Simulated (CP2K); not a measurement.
**Energy of MgTl along an even scaling of the cell**

System: MgTl (Pm-3m, 2 atoms in the cell).
Method: Kohn-Sham DFT of a periodic cell, LDA, GTH-PADE with UZH-TZVP basis, no spin polarisation (CP2K 2026.2).

The 6 runs differ only in the geometry, by an even scaling of the cell at fixed fractional positions. The structure derives from an entry of the Crystallography Open Database.

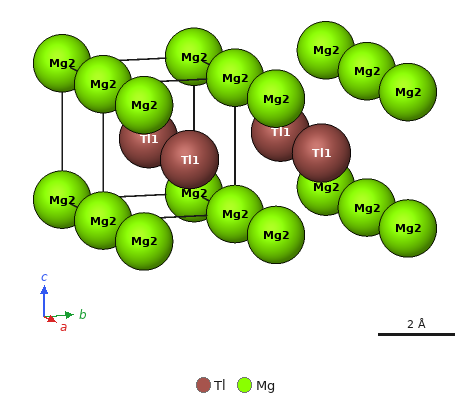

Figure 1. The structure of run 4 (spheres-only view of the cell of the calculation, repeated 2 × 2 × 1, seen slightly off an axis; atoms are numbered from 1 in the order of the input). An atom can appear more than once, as a periodic image.

## Input of run 4
```
&GLOBAL
  PROJECT mgtl_eos
  RUN_TYPE ENERGY_FORCE
  PRINT_LEVEL LOW
&END GLOBAL
&FORCE_EVAL
  METHOD QS
  STRESS_TENSOR ANALYTICAL
  &DFT
    BASIS_SET_FILE_NAME BASIS_MOLOPT_UZH
    POTENTIAL_FILE_NAME GTH_POTENTIALS
    WFN_RESTART_FILE_NAME previous-RESTART.kp
    &MGRID
      CUTOFF 1400
      REL_CUTOFF 60
      NGRIDS 5
    &END MGRID
    &QS
      METHOD GPW
      EPS_DEFAULT 1.0E-9
    &END QS
    &KPOINTS
      SCHEME MONKHORST-PACK 7 7 7
      GAMMA_CENTERED T
      SYMMETRY T
      SYMMETRY_BACKEND SPGLIB
    &END KPOINTS
    &SCF
      SCF_GUESS RESTART
      EPS_SCF 1.0E-6
      MAX_SCF 100
      ADDED_MOS 10
      CHOLESKY OFF
      EPS_EIGVAL 1.0E-7
      &DIAGONALIZATION ON
        ALGORITHM STANDARD
      &END DIAGONALIZATION
      &MIXING ON
        METHOD BROYDEN_MIXING
        ALPHA 0.4
        BETA 1.5
        NBUFFER 8
      &END MIXING
      &SMEAR ON
        METHOD FERMI_DIRAC
        ELECTRONIC_TEMPERATURE [K] 116.045
      &END SMEAR
    &END SCF
    &XC
      &XC_FUNCTIONAL
        &LDA_X
        &END LDA_X
        &LDA_C_PW
        &END LDA_C_PW
      &END XC_FUNCTIONAL
    &END XC
    &PRINT
      &KPOINTS ON
      &END KPOINTS
      &MULLIKEN ON
      &END MULLIKEN
      &MO ON
        ENERGIES T
        OCCUPATION_NUMBERS T
        &EACH
          QS_SCF 0
        &END EACH
        ADD_LAST NUMERIC
      &END MO
    &END PRINT
  &END DFT
  &SUBSYS
    &CELL
      A 3.6520271903 0.0000000000 0.0000000000
      B 0.0000000000 3.6520271903 0.0000000000
      C 0.0000000000 0.0000000000 3.6520271903
      PERIODIC XYZ
    &END CELL
    &COORD
      Tl  1.8260135952 1.8260135952 1.8260135952
      Mg  0.0000000000 0.0000000000 0.0000000000
    &END COORD
    &KIND Tl
      BASIS_SET TZVP-MOLOPT-PBE-GTH-q13
      POTENTIAL GTH-PADE-q13
    &END KIND
    &KIND Mg
      BASIS_SET TZVP-MOLOPT-PBE-GTH-q10
      POTENTIAL GTH-PADE-q10
    &END KIND
    &PRINT
      &ATOMIC_COORDINATES ON
      &END ATOMIC_COORDINATES
      &CELL ON
      &END CELL
    &END PRINT
  &END SUBSYS
  &PRINT
    &FORCES ON
    &END FORCES
    &STRESS_TENSOR ON
    &END STRESS_TENSOR
  &END PRINT
&END FORCE_EVAL
```

Command:
```bash
OMP_NUM_THREADS=1 cp2k.psmp -i mgtl_eos.inp -o mgtl_eos.out
```

Run 2 differs from it as follows:
```diff
-      A 3.6520271903 0.0000000000 0.0000000000
-      B 0.0000000000 3.6520271903 0.0000000000
-      C 0.0000000000 0.0000000000 3.6520271903
+      A 3.5789669623 0.0000000000 0.0000000000
+      B 0.0000000000 3.5789669623 0.0000000000
+      C 0.0000000000 0.0000000000 3.5789669623
-      Tl  1.8260135952 1.8260135952 1.8260135952
+      Tl  1.7894834811 1.7894834811 1.7894834811
```

## Results, with one run withheld

```tsv
run	volume per atom (Å³)	free energy per atom, from the lowest run given (meV)	pressure (GPa)
1	22.444	0.00	0.68
2	22.922	?	?
3	23.399	1.98	−1.23
4	24.354	14.53	−2.75
5	24.832	23.69	−3.37
6	25.309	34.60	−3.93
```

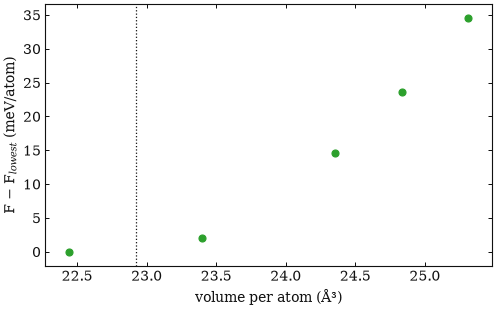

Figure 2. Free energy per atom of the runs given; the dotted line marks run 2.

Fit the runs given and predict run 2.

A cubic polynomial in V^(−2/3) (the Birch–Murnaghan form), fitted to the 5 runs given, misses them by at most 0.05 meV per atom. With x = V^(−2/3) − 0.12009 Å⁻², it reads F = 9.2538 − 4397.7 x + 4.6256e+05 x² + 4.9943e+06 x³ (meV per atom). At run 2 it gives −0.53 meV per atom, and the run itself gives −0.39. The slope of the fit gives a pressure −dF/dV of −0.36 GPa there, and the run prints −0.34 GPa. The fit has its minimum at 22.757 Å³ per atom, where V d²F/dV² gives 51.3 GPa: the bulk modulus at this level, since symmetry fixes the shape and the positions.

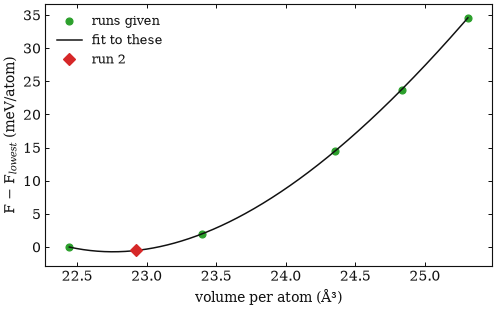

Figure 3. The fit and the withheld run.

## Some lines of the output (run 2)
```
[...]
 CELL| Volume [angstrom^3]:                                            45.843004
 CELL_REF| Volume [angstrom^3]:                                        45.843004
                        Smear method:                                FERMI_DIRAC
  Step     Update method      Time    Convergence         Total energy    Change
  Fermi energy:                                                 0.26311368118650
  Total energy:                                              -113.15905174621699
  Total energy (extrapolated to T->0):                       -113.15904434299358
 MO| E(Fermi):            0.263114 a.u.          7.159687 eV
 MO| Band gap:            0.101934 a.u.          2.773769 eV
 MO| Band gap:            0.110937 a.u.          3.018741 eV
 MO| Band gap:            0.114721 a.u.          3.121709 eV
 MO| Band gap:            0.126017 a.u.          3.429107 eV
 MO| Band gap:            0.211105 a.u.          5.744452 eV
```

Notes: Spin–orbit coupling is left out, which matters for Tl.

Run times: 6 timed runs behind this (LDA single point; inputs of 2 atoms) needed 21 to 30 s of wall time each (median 27 s), on one thread of Arm Neoverse V2. The hosts were shared with other jobs, which can slow a run.
